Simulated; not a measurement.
Run report: ZrSi, geometry relaxation (part 1 of 2)

ZrSi (slab, 10 atoms in the cell), computed with DFT PBE, scalar-relativistic, plane waves, PAW, no spin polarisation.

The structure derives from an entry of the Crystallography Open Database. It belongs to a series of runs on one base structure; here: (0 0 1) slab, atoms relaxed. Figures and captions count atoms from 1; the log counts them from 0 in places.

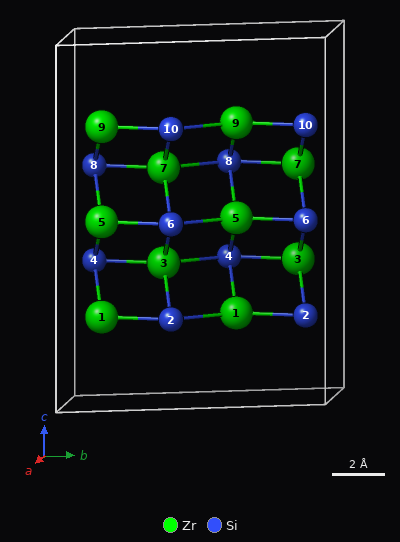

*The input geometry (ball-and-stick view of the 1 × 2 repeat of the cell, with the vacuum cut short, seen slightly off an axis; atoms are numbered from 1 in the order of the input). An atom can appear more than once, as a periodic image.*

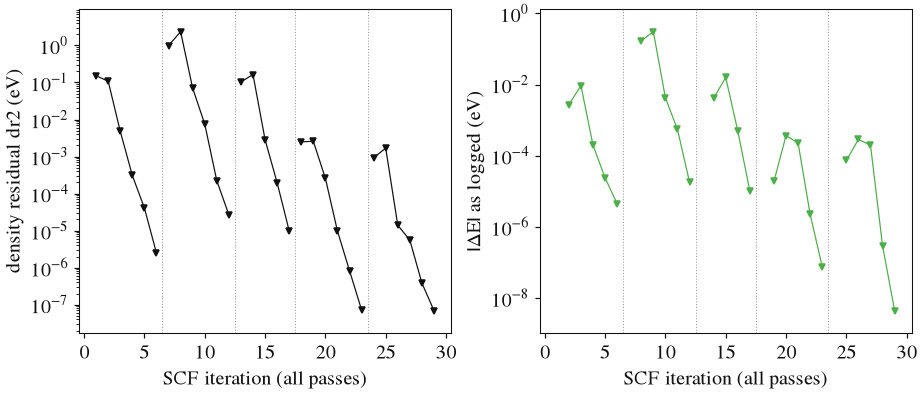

*Convergence of the self-consistent field: density residual dr2 and size of the energy change against the SCF iteration. The dotted lines part the SCF passes of the relaxation: geometry steps, rejected trials and re-solves on a re-selected basis.*

The 5 passes take 5 to 6 iterations each, 29 in all.

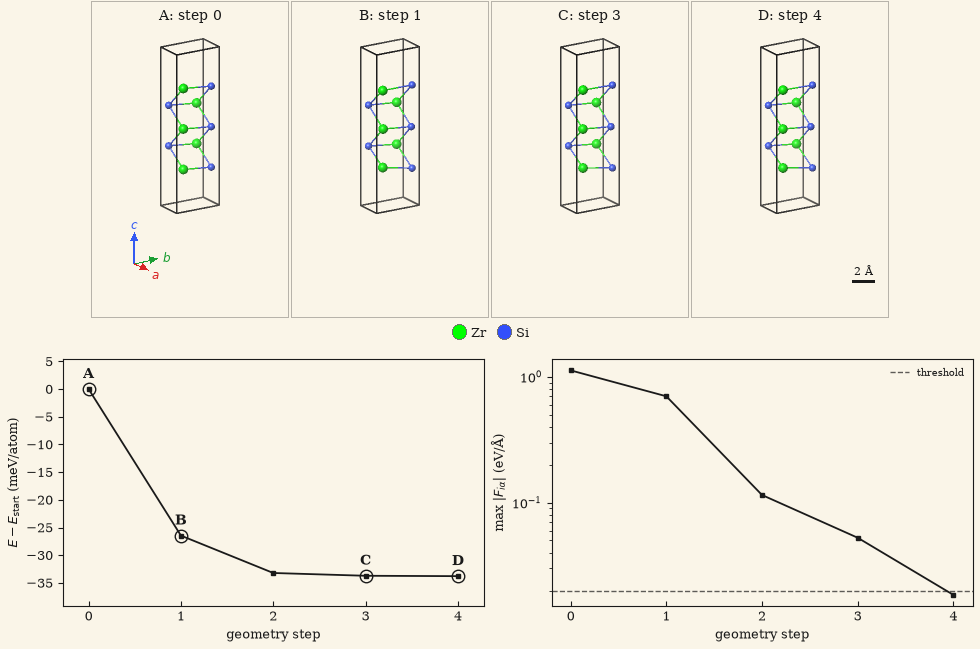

*Frames of the relaxation (ball-and-stick view of the cell of the calculation, with the vacuum cut short, seen slightly off an axis) above the curves, on which the letters mark them (the first geometry is step 0 here and step 1 in the log).*

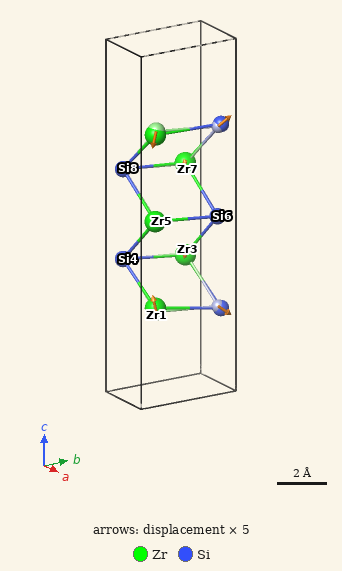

*Start (faint) and end (solid) with the displacements as orange arrows, magnified 5 times (ball-and-stick view of the cell of the calculation, with the vacuum cut short, seen slightly off an axis).*

After 4 geometry steps the energy has fallen by 33.8 meV per atom. The largest force component goes from 1.1 to 0.018 eV/Å. The largest moves, 0.15 Å, are those of Zr1, Si2, Zr9 and Si10. By element the largest moves are Zr 0.15 Å, Si 0.14 Å. The cell doesn't change. Distances before and after: Zr1–Si2 2.752 → 2.911 Å, Si8–Zr9 2.748 → 2.652 Å, Si2–Zr3 2.748 → 2.811 Å, Si6–Zr7 2.748 → 2.771 Å. Among the angles that change: Si8–Si10–Zr9 129.7° → 121.4°, Zr7–Si10–Zr9 76.0° → 70.4°, Si2–Zr1–Si4 105.0° → 110.3°. (Atoms are counted from 1 in the order of the input.)

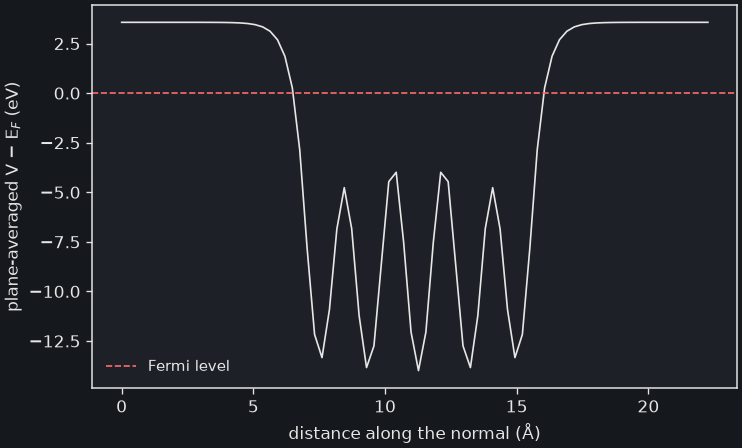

*Plane average of the electrostatic potential energy of an electron across the cell, from the Fermi level.*

The vacuum level lies 3.57 eV above the Fermi level.

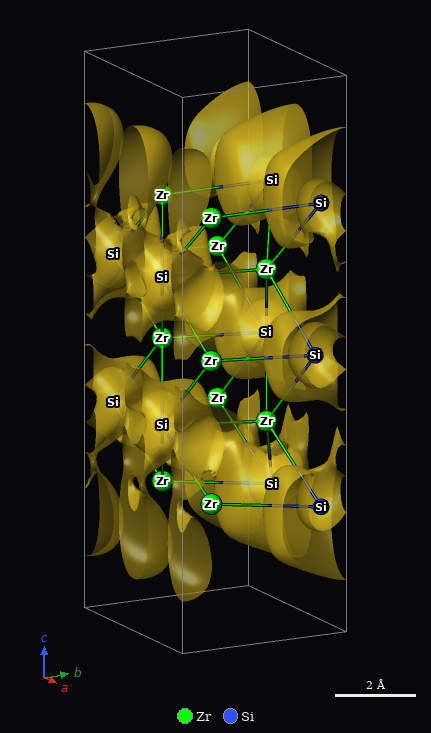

*Isosurface of the electron localisation function at 0.65 (yellow), seen slightly off an axis. Only the valence region is drawn (cores and ρ < 0.01 e/Å³ removed). Sticks mark near contacts.*

Values along some short contacts: Si–Si (2.43 Å): the ELF peaks at about 0.70 between the atoms. Zr–Si (2.65 Å): the ELF is about 0.30 at the midpoint; no shared pair; the contact is polar. The fields are those of the smooth PAW valence density.

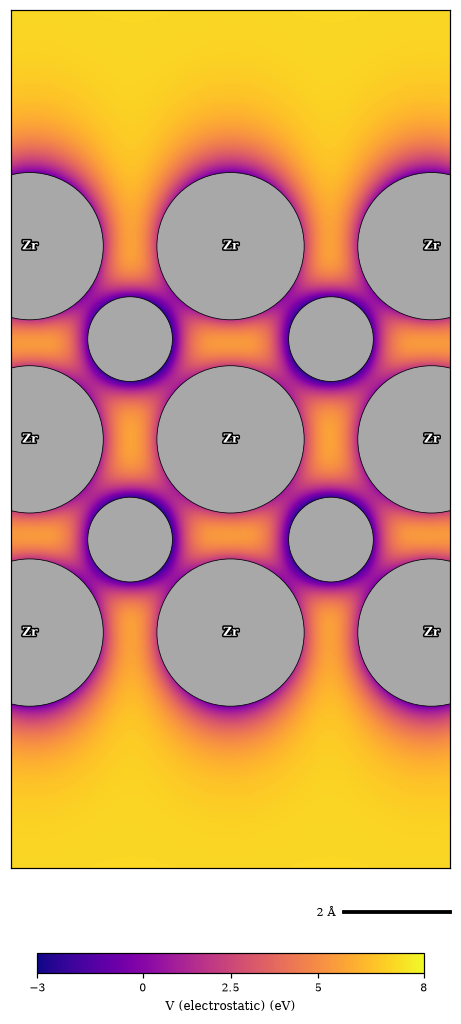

*Electrostatic potential (local pseudopotential plus Hartree) felt by an electron on the (010) plane of the calculation cell, a cut from vacuum to vacuum. Grey discs, where drawn, cover atomic cores.*

The section cuts through Zr sites.

The input that produced these results follows, with the program's output.

Input
```yaml
crystal:
  lattice:
    - [3.7715368547, 0.0, 0.0]
    - [-1.8857684274, 4.9807332348, 0.0]
    - [0.0, 0.0, 22.5401891963]
  atoms:
    - { symbol: Zr, position: [0.6451334604, 0.2902669209, 0.3327389994] }
    - { symbol: Si, position: [0.921406215, 0.8428124299, 0.3327389994] }
    - { symbol: Zr, position: [0.3548665396, 0.7097330791, 0.4163694997] }
    - { symbol: Si, position: [0.078593785, 0.1571875701, 0.4163694997] }
    - { symbol: Zr, position: [0.6451334604, 0.2902669209, 0.5] }
    - { symbol: Si, position: [0.921406215, 0.8428124299, 0.5] }
    - { symbol: Zr, position: [0.3548665396, 0.7097330791, 0.5836305003] }
    - { symbol: Si, position: [0.078593785, 0.1571875701, 0.5836305003] }
    - { symbol: Zr, position: [0.6451334604, 0.2902669209, 0.6672610006] }
    - { symbol: Si, position: [0.921406215, 0.8428124299, 0.6672610006] }
basis:
  ecutwfc: 420
kpoints:
  mp_grid: { grid: [10, 7, 1] }
hamiltonian:
  xc: pbe
scf:
  occupations: { method: gaussian, width: 0.1 }
output:
  forces: true
  eigenvalues: true
  write_density: true
  write_potential: true
  elf: true
  volumetric_format: npy
relax:
  adjacent_minimum: "off"
  f_tol: 0.02
  max_steps: 60
efield:
  axis: 3
  dipole_correction: true
  ramp_width: 0.04
```

Launched with:
```bash
dft run input.yaml --threads 1 --pin off --max-ram 2560MiB --backend cpu --events-out ev --progress --plain --runs-dir out
```

The program's output
```
Warning: crystal.symmetry: narrowed to the stabiliser of the k-point mesh — unitary ops 2 → 1; excluded 1 operation that carries a point of the 10×7×1 mesh (shift [0, 0, 0]) off the mesh (the run samples exactly the mesh kpoints.mp_grid names, as under crystal.symmetry.detect: false, and its converged state has the mesh's symmetry, not the crystal's; ε∞, the Born charges and the force constants of a linear response (`dielectric:` by the response, `phonons.method: dfpt`) are averaged over those of the crystal's operations that the state keeps within a tolerance, where `mesh_tensors`, `unaveraged_element` or `gamma_mean_max_change_ev_ang2` stands beside them; a row that `dielectric.field_direction` solves alone is averaged likewise, with nothing beside; a Γ-centred mesh of equal divisions is mapped onto itself by every operation and keeps the whole group, as does a half-shifted one under kpoints.further_shifts: images)
Engine: dft, x86_64-unknown-linux-gnu
Pseudopotentials: kind: paw
Pseudopotential: Zr, paw, valence charge 12, recommended cutoff 420 eV (normal), Zr.paw
Pseudopotential: Si, paw, valence charge 4, recommended cutoff 420 eV (normal), Si.paw
Functional definition: PBE
  parameter kappa = 0.804
  parameter beta = 0.06672455060314922
  exchange = pbe_x(kappa = kappa, mu = beta*pi^2/3)
  correlation = pbe_c(beta = beta)
Crystal: 10 atoms, lattice volume = 423.418 Å³
Basis set: ecut = 420 eV, 8293 PW (Γ), exchange–correlation on 54×72×320 points (8 copies of the dense FFT grid, shifted against one another)
Bands: 50, of which v1, the nominal top of the filled ones, is band 40 counted from 1 (39 counted from 0)
Symmetry: 1 space group operations
k-points: 36 of 70 (time reversal used)
Non-local potential: Zr, projectors of the file, l = 0: 3, l = 1: 2, l = 2: 2, l = 3: 2
Non-local potential: Si, projectors of the file, l = 0: 2, l = 1: 2, l = 2: 2
PAW form: soft (Blöchl's): semilocal exchange-correlation on the pseudo side does not see the compensation charge
PAW one-centre angular grid: Zr, 590 points (default); XC on 64 Gauss nodes
PAW one-centre angular grid: Si, 110 points (default); XC on 64 Gauss nodes
Initial density: superposition of atomic densities (neutral atoms: chi_scale 0, normalization atom), corrected by the library's trained network
Initial wavefunctions: pseudopotential atomic-orbital guess
Functional: x = pbe(κ = 0.804, μ = 0.2195149727645171), c = pbe(β = 0.06672455060314922)
SCF iter   1: F=—  HF=-24103.222822 eV  |F-HF|=—  |Δ(HF+E_count)|=         —  Δρ=2.77e-3  dr2=1.52e-1  ethr=1.77e-3  p=0.000 e·Å  D=1.09e-14 V/Å  ΔV_dip=-0.00 eV  dr2_dipole=1.18e-8  V_vac-E_F(+/−)=3.59/3.59 eV  ⟨swp⟩=8.7  Hψ=8793  notcnv=0
efield: sawtooth ramp at fractional position 0.9800 (placed from the atoms, in the widest stretch of the axis that holds none; the zero of the levels goes with the place), width 0.0400; the density the first Hamiltonian is built on has a dipole p = 0.000 e·Å; the dipole correction subtracts the counter field D = 1.09e-14 V/Å, which shifts the + side's vacuum level by -0.00 eV against the − side's; the planar-averaged density in the ramp window peaks in size at 2.8e-5 e/Å³
preconditioner: auto → LDOS  [metal: Δε(μ)=0.028 eV  Ē_g=5.005 eV  σ=0.100 eV  W_gap=0.16  n_scr=64 (ndim 8)  ℏωp=11.4 eV  f_vac=0.485  D(μ)=3.23/eV (n_scr^D=8)  β→1.0]
SCF iter   2: F=—  HF=-24103.225547 eV  |F-HF|=—  |Δ(HF+E_count)|=   2.73e-3  Δρ=1.83e-3  dr2=1.08e-1  ethr=1.90e-4  p=0.000 e·Å  D=3.45e-5 V/Å  ΔV_dip=-0.00 eV  dr2_dipole=5.49e-12  V_vac-E_F(+/−)=3.29/3.29 eV  ⟨swp⟩=2.1  Hψ=2943  notcnv=0  defer=51
SCF iter   3: F=—  HF=-24103.216232 eV  |F-HF|=—  |Δ(HF+E_count)|=   9.32e-3  Δρ=4.42e-4  dr2=4.79e-3  ethr=1.35e-4  p=0.000 e·Å  D=1.33e-5 V/Å  ΔV_dip=-0.00 eV  dr2_dipole=3.03e-9  V_vac-E_F(+/−)=3.40/3.40 eV  ⟨swp⟩=2.0  Hψ=2120  notcnv=0  defer=51
SCF iter   4: F=—  HF=-24103.216430 eV  |F-HF|=—  |Δ(HF+E_count)|=   1.98e-4  Δρ=1.60e-4  dr2=3.09e-4  ethr=5.98e-6  p=-0.000 e·Å  D=-8.03e-8 V/Å  ΔV_dip=0.00 eV  dr2_dipole=7.41e-10  V_vac-E_F(+/−)=3.39/3.39 eV  ⟨swp⟩=2.0  Hψ=2403  notcnv=0  defer=7
SCF iter   5: F=—  HF=-24103.216406 eV  |F-HF|=—  |Δ(HF+E_count)|=   2.39e-5  Δρ=4.82e-5  dr2=4.10e-5  ethr=3.87e-7  p=-0.000 e·Å  D=-8.00e-7 V/Å  ΔV_dip=0.00 eV  dr2_dipole=1.16e-11  V_vac-E_F(+/−)=3.39/3.39 eV  ⟨swp⟩=2.0  Hψ=2447  notcnv=0  defer=7
SCF iter   6: F=-24103.216410 eV  HF=-24103.216410 eV  |F-HF|=1.83e-7  |Δ(HF+E_count)|=   4.48e-6  Δρ=1.73e-5  dr2=2.47e-6  ethr=1.25e-8  p=-0.000 e·Å  D=-5.17e-7 V/Å  ΔV_dip=0.00 eV  dr2_dipole=8.06e-14  V_vac-E_F(+/−)=3.39/3.39 eV  ⟨swp⟩=23.8  Hψ=20400  notcnv=0
SCF 1 converged in 6 iterations: F = -24103.216410 eV  dr2 = 2.47e-6
  greatest PAW one-centre occupation: 0.996 electrons in one spin orbital (limit 2), on the Zr atom at site 8 (counted from 0), in its partial waves of l = 0
relax step   1: F+E_penalty+E_count = -24103.21641040 eV  Δ(F+E_penalty+E_count) = +0.000e0 eV  max|allowed force component| = 1.124e0 eV/Å  Δτ_max = 0.0000 Å  (6 SCF iters, dr2 threshold 1.00e-5 eV, accepted)
Initial density: handed on by an earlier stage of this run
Initial wavefunctions: those handed on with the density
iter 1 solved again at ethr=1.19e-3 eV; its pass at ethr=3.10e-3 eV (dr2=9.55e-1 eV) is discarded
SCF iter   1: F=—  HF=-24103.623773 eV  |F-HF|=—  |Δ(HF+E_count)|=         —  Δρ=9.01e-3  dr2=9.82e-1  ethr=1.19e-3  p=-0.000 e·Å  D=-5.17e-7 V/Å  ΔV_dip=0.00 eV  dr2_dipole=3.29e-12  V_vac-E_F(+/−)=3.52/3.52 eV  ⟨swp⟩=1.2  Hψ=6821  notcnv=0  defer=111
efield: sawtooth ramp at fractional position 0.9800 (handed on by an earlier solve), width 0.0400; the density the first Hamiltonian is built on has a dipole p = -0.000 e·Å; the dipole correction subtracts the counter field D = -5.17e-7 V/Å, which shifts the + side's vacuum level by +0.00 eV against the − side's; the planar-averaged density in the ramp window peaks in size at 1.3e-6 e/Å³
preconditioner: auto → LDOS  [metal: Δε(μ)=0.076 eV  Ē_g=5.102 eV  σ=0.100 eV  W_gap=0.37  n_scr=64 (ndim 8)  ℏωp=11.4 eV  f_vac=0.499  D(μ)=2.10/eV (n_scr^D=6)  β→1.0]
SCF iter   2: F=—  HF=-24103.791489 eV  |F-HF|=—  |Δ(HF+E_count)|=   1.68e-1  Δρ=9.52e-3  dr2=2.36e0  ethr=1.19e-3  p=0.000 e·Å  D=2.33e-6 V/Å  ΔV_dip=-0.00 eV  dr2_dipole=7.48e-10  V_vac-E_F(+/−)=3.48/3.48 eV  ⟨swp⟩=4.4  Hψ=4292  notcnv=0  defer=113  recentre
SCF iter   3: F=—  HF=-24103.485786 eV  |F-HF|=—  |Δ(HF+E_count)|=   3.06e-1  Δρ=2.29e-3  dr2=7.00e-2  ethr=1.19e-3  p=-0.000 e·Å  D=-7.53e-7 V/Å  ΔV_dip=0.00 eV  dr2_dipole=2.28e-11  V_vac-E_F(+/−)=3.57/3.57 eV  ⟨swp⟩=3.0  Hψ=3118  notcnv=0  defer=115
SCF iter   4: F=—  HF=-24103.481539 eV  |F-HF|=—  |Δ(HF+E_count)|=   4.25e-3  Δρ=4.81e-4  dr2=7.56e-3  ethr=8.75e-5  p=0.000 e·Å  D=1.41e-6 V/Å  ΔV_dip=-0.00 eV  dr2_dipole=1.10e-9  V_vac-E_F(+/−)=3.67/3.67 eV  ⟨swp⟩=1.9  Hψ=2269  notcnv=0  defer=115
SCF iter   5: F=—  HF=-24103.480990 eV  |F-HF|=—  |Δ(HF+E_count)|=   5.50e-4  Δρ=1.26e-4  dr2=2.23e-4  ethr=9.45e-6  p=0.000 e·Å  D=1.24e-6 V/Å  ΔV_dip=-0.00 eV  dr2_dipole=1.91e-10  V_vac-E_F(+/−)=3.65/3.65 eV  ⟨swp⟩=2.0  Hψ=2257  notcnv=0  defer=115
SCF iter   6: F=-24103.480993 eV  HF=-24103.481008 eV  |F-HF|=1.44e-5  |Δ(HF+E_count)|=   1.82e-5  Δρ=4.94e-5  dr2=2.68e-5  ethr=9.88e-8  p=-0.000 e·Å  D=-1.93e-7 V/Å  ΔV_dip=0.00 eV  dr2_dipole=1.09e-10  V_vac-E_F(+/−)=3.66/3.66 eV  ⟨swp⟩=23.5  Hψ=20909  notcnv=0
SCF 2 converged in 6 iterations: F = -24103.480993 eV  dr2 = 2.68e-5
relax step   2: F+E_penalty+E_count = -24103.48099331 eV  Δ(F+E_penalty+E_count) = -2.646e-1 eV  max|allowed force component| = 6.998e-1 eV/Å  Δτ_max = 0.1948 Å  (6 SCF iters, dr2 threshold 7.90e-5 eV, accepted)
SCF iter   1: F=—  HF=-24103.560669 eV  |F-HF|=—  |Δ(HF+E_count)|=         —  Δρ=2.49e-3  dr2=1.03e-1  ethr=1.02e-3  p=-0.000 e·Å  D=-1.93e-7 V/Å  ΔV_dip=0.00 eV  dr2_dipole=8.45e-11  V_vac-E_F(+/−)=3.62/3.62 eV  ⟨swp⟩=3.1  Hψ=3509  notcnv=0  defer=104
efield: sawtooth ramp at fractional position 0.9800 (handed on by an earlier solve), width 0.0400; the density the first Hamiltonian is built on has a dipole p = -0.000 e·Å; the dipole correction subtracts the counter field D = -1.93e-7 V/Å, which shifts the + side's vacuum level by +0.00 eV against the − side's; the planar-averaged density in the ramp window peaks in size at 6.9e-7 e/Å³
preconditioner: auto → LDOS  [metal: Δε(μ)=0.040 eV  Ē_g=5.065 eV  σ=0.100 eV  W_gap=0.22  n_scr=64 (ndim 8)  ℏωp=11.4 eV  f_vac=0.490  D(μ)=2.72/eV (n_scr^D=6)  β→1.0]
SCF iter   2: F=—  HF=-24103.564800 eV  |F-HF|=—  |Δ(HF+E_count)|=   4.13e-3  Δρ=2.15e-3  dr2=1.64e-1  ethr=1.28e-4  p=0.000 e·Å  D=2.43e-7 V/Å  ΔV_dip=-0.00 eV  dr2_dipole=1.93e-11  V_vac-E_F(+/−)=3.60/3.60 eV  ⟨swp⟩=2.1  Hψ=3011  notcnv=0  defer=107
SCF iter   3: F=—  HF=-24103.548989 eV  |F-HF|=—  |Δ(HF+E_count)|=   1.58e-2  Δρ=3.26e-4  dr2=2.88e-3  ethr=1.28e-4  p=0.000 e·Å  D=2.61e-7 V/Å  ΔV_dip=-0.00 eV  dr2_dipole=5.08e-12  V_vac-E_F(+/−)=3.59/3.59 eV  ⟨swp⟩=2.0  Hψ=2240  notcnv=0  defer=107
SCF iter   4: F=—  HF=-24103.548490 eV  |F-HF|=—  |Δ(HF+E_count)|=   4.98e-4  Δρ=8.67e-5  dr2=1.97e-4  ethr=3.60e-6  p=-0.000 e·Å  D=-4.64e-7 V/Å  ΔV_dip=0.00 eV  dr2_dipole=9.31e-13  V_vac-E_F(+/−)=3.58/3.58 eV  ⟨swp⟩=2.6  Hψ=2629  notcnv=0  defer=103
SCF iter   5: F=-24103.548476 eV  HF=-24103.548480 eV  |F-HF|=4.70e-6  |Δ(HF+E_count)|=   1.02e-5  Δρ=2.92e-5  dr2=9.87e-6  ethr=3.83e-8  p=-0.000 e·Å  D=-2.90e-7 V/Å  ΔV_dip=0.00 eV  dr2_dipole=5.66e-12  V_vac-E_F(+/−)=3.58/3.58 eV  ⟨swp⟩=22.6  Hψ=20193  notcnv=0
SCF 3 converged in 5 iterations: F = -24103.548476 eV  dr2 = 9.87e-6
relax step   3: F+E_penalty+E_count = -24103.54847553 eV  Δ(F+E_penalty+E_count) = -6.748e-2 eV  max|allowed force component| = 1.150e-1 eV/Å  Δτ_max = 0.0491 Å  (5 SCF iters, dr2 threshold 3.06e-5 eV, accepted)
```

Timing: the PBE relaxation behind this (10 atoms in its input) took 3.9 min of wall time on one thread of Intel Xeon 6975P-C (Granite Rapids), with a peak memory of 0.94 GiB. The host was shared with other jobs. The program was a development build.
